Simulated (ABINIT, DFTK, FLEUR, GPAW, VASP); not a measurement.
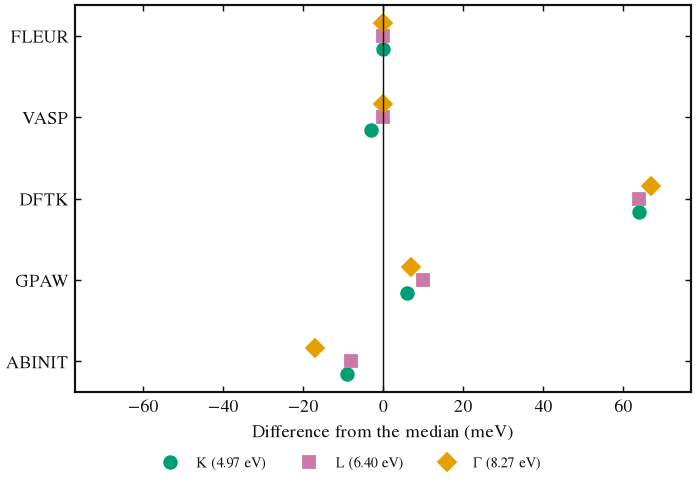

Lowest conduction level at each named k point, counted from the valence-band top at Γ, for wurtzite BN, space group P6_3mc (No. 186), 4 atoms in the cell; a = 2.554 Å, c = 4.227 Å (hexagonal axes). Five programs ran PBEsol (no spin polarisation, no spin-orbit coupling) on the same cell and 12×12×6 k mesh. The plot shows each result less the median of the plane-wave and all-electron runs, which the legend gives. The cell is at −5 GPa in VASP.

### What spread should one expect between these programs?

The plane-wave and all-electron programs (VASP, DFTK, ABINIT, GPAW and FLEUR) agree within 85 meV at these points.

```csv
program,kind,valence electrons,K (eV),L (eV),Γ (eV)
ABINIT,plane waves,16,4.963,6.392,8.253
GPAW,plane waves,16,4.978,6.410,8.277
DFTK,plane waves,16,5.036,6.464,8.337
VASP,plane waves,16,4.969,6.400,8.270
FLEUR,all-electron,–,4.972,6.400,8.270
```

Settings. JTH PAW PBE v2.0, 707 eV cutoff, Fermi-Dirac smearing of 0.05 eV (ABINIT 10.8.3 (patched build)). PAW data sets generated in the run's folder for this functional, 800 eV cutoff, Fermi-Dirac smearing of 0.05 eV (GPAW 26.7.0). dojo.nc.sr.pbesol.v0_4_1.standard.upf (PBEsol), 1143 eV cutoff, Fermi-Dirac smearing of 0.05 eV (DFTK). VASP PAW PBE potentials, release 64 (N, B), 520 eV cutoff, Fermi-Dirac smearing of 0.05 eV (VASP). all-electron, Fermi-Dirac smearing of 0.05 eV (FLEUR MaX-R8.1 (later development tree)).

LDA, GGA and most meta-GGA functionals understate gaps. The usual form of BN is layered hexagonal. VASP and ABINIT: the PAW data sets were made with another functional.

Wall times with 4 atoms in the input: PBEsol single point in GPAW, 37 s on one thread. Each time covers all that its run computed. The hosts were shared with other jobs.
